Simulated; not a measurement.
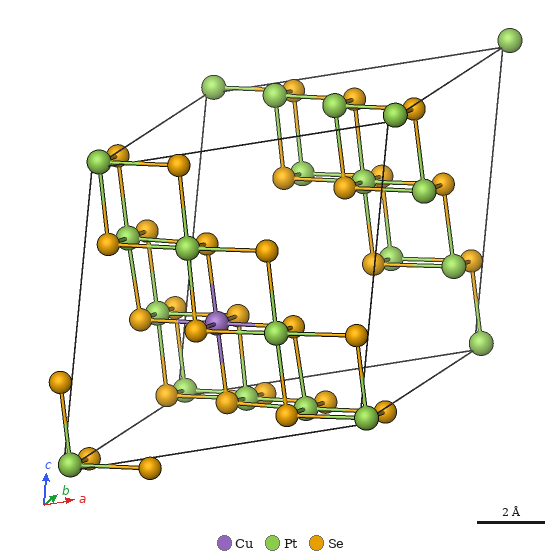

The image is a ball-and-stick drawing of a crystal, viewed slightly off an axis. The supercell is drawn as a box. The host is PtSe2, in a cell of 27 sites, and the cell is neutral.

> Identify the point defect.

Copper on a platinum site (a substitutional impurity). It is bonded to six Se in a distorted octahedral arrangement at about 2.4 to 2.7 Å.

The calculation used DFT PBE, scalar-relativistic, plane waves, PAW, with plane waves to 420 eV, a 2×2×2 k-point grid, Gaussian smearing of 0.01 eV, collinear spins.

> Is a magnetic moment found?

Yes, 1.0 μB in the cell.

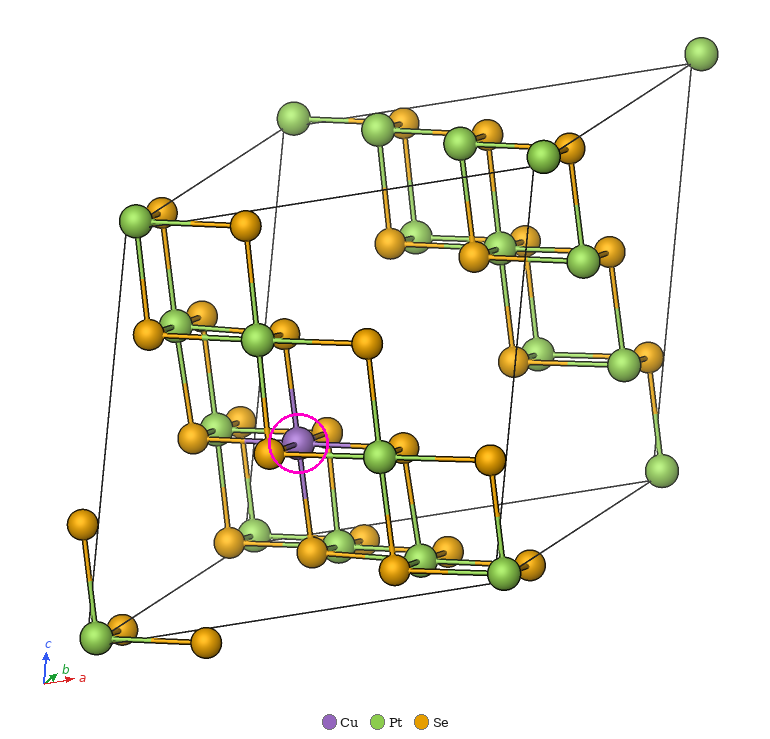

The same cell with a ring at the defect's site.

The atoms were relaxed in the host's cell with DFT PBE, scalar-relativistic, plane waves, PAW.

Run time: the PBE relaxation behind this (27 atoms in its input) took 1.9 min of wall time on 4 threads of virtual AMD Turin (Zen 5), with a peak memory of 4 GiB. The machine was shared, and the program was a development build.
